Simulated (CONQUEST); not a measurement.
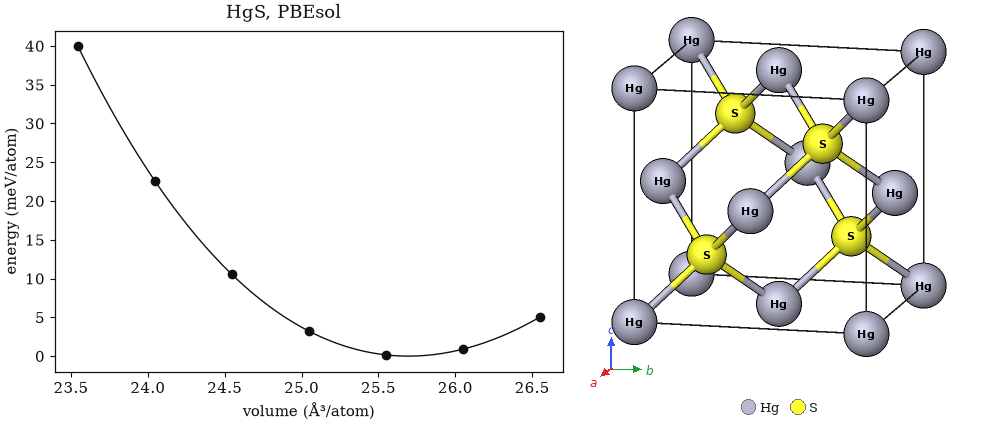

Plotted: energy against volume for HgS, space group F-43m (No. 216). The conventional cell is drawn beside the plot.

Cell as given: a = 4.138 Å, b = 4.138 Å, c = 5.852 Å, α = 90.00°, β = 90.00°, γ = 90.00°; 4 atoms.

Computed with CONQUEST 1.3: DFT in numerical atomic orbitals with pseudopotentials, no spin polarisation; energies at scaled volumes of the given cell, shape and fractions fixed, counted from the fit's minimum, third-order Birch-Murnaghan fit. Level: PBEsol.

- k mesh: 7×7×5
- occupations: Fermi–Dirac
- smearing width: 0.05 eV
- potentials: PseudoDojo NC PBEsol
- program settings: basis DZP, grid points 40,40,60

This calculation gives: equilibrium volume 25.70 Å³/atom and bulk modulus 60.3 GPa.

Now Hg is replaced by Cd on all its sites, which gives CdS in the same structure. Predict the effect.

The equilibrium volume falls from 25.70 to 25.06 Å³/atom (−2.5 %) and the bulk modulus rises from 60.3 to 61.5 GPa (+2.0 %).

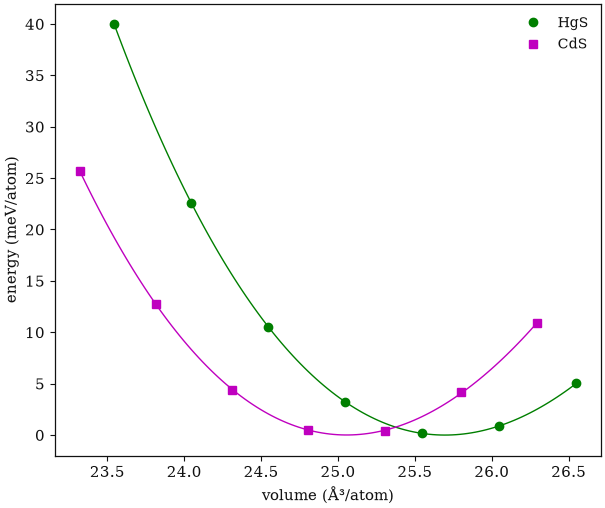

The two results together.

For HgS, limits of the calculation: spin-orbit coupling left out, heavy elements.

V0 and the bulk modulus come from third-order Birch–Murnaghan fits.

Timing: of two timed runs behind this (PBEsol equation of state), the shorter took 2.6 min of wall time and the longer 5.8 min, on one thread of AMD EPYC 7R43 (Zen 3) or Intel Xeon 6975P-C (Granite Rapids). The hosts were shared with other jobs, which can slow a run.
